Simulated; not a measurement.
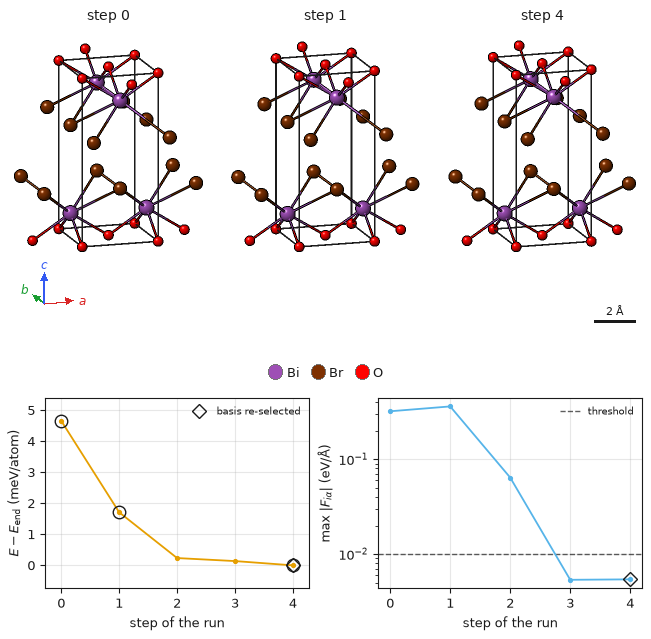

Frames of a relaxation of a crystal of BiBrO (set up in P4/nmm), marked on the history of the run. The picture is a ball-and-stick view of the cell of the calculation, seen slightly off an axis.

Case: volume × 1.06, shape and atoms relaxed.

Computed with DFT PBEsol, scalar-relativistic, plane waves, PAW. (plane-wave cutoff 420 eV; k-point mesh 8 × 8 × 4; occupations gaussian; smearing width 0.02 eV; no spin polarisation; cell relaxed at fixed volume; force threshold 0.01 eV/Å; at most 30 steps)

**What happens along the run?**

The largest moves relative to the cell, 0.075 Å, are those of Br atoms. Largest moves by element: Br 0.075 Å, Bi 0.037 Å. O stays in place. The drawn cell changes at constant volume: a = b 3.945 → 3.906 Å (−1.0 %), c 8.607 → 8.780 Å (+2.0 %). Some distances before and after: Bi–Br 3.202 → 3.175 Å, Bi–O 2.344 → 2.322 Å. The space group stays P4/nmm (No. 129). After 3 accepted moves (4 points after the start) the energy has fallen by 4.7 meV per atom. Largest force component: 0.32 eV/Å at the start, 0.0054 eV/Å at the end. Pressure: −2.62 GPa at the start and −0.49 GPa at the end. At 1 point the geometry stayed and the basis and grid were re-selected for the new cell (energy shift of 0.1 meV per atom at most each time). The run took 63 s on 1 thread of Arm Neoverse V2 (shared host), peak memory 0.48 GiB. Energy changes below include the shifts from bases selected anew. From step 0 to 1: Br atoms move most (0.08 Å), energy −2.9 meV per atom. From step 1 to 4: Bi atoms move most (0.02 Å), energy −1.7 meV per atom.

Limits of the set-up: without a dispersion correction the spacing of layers or molecules that only dispersion holds together is unreliable.
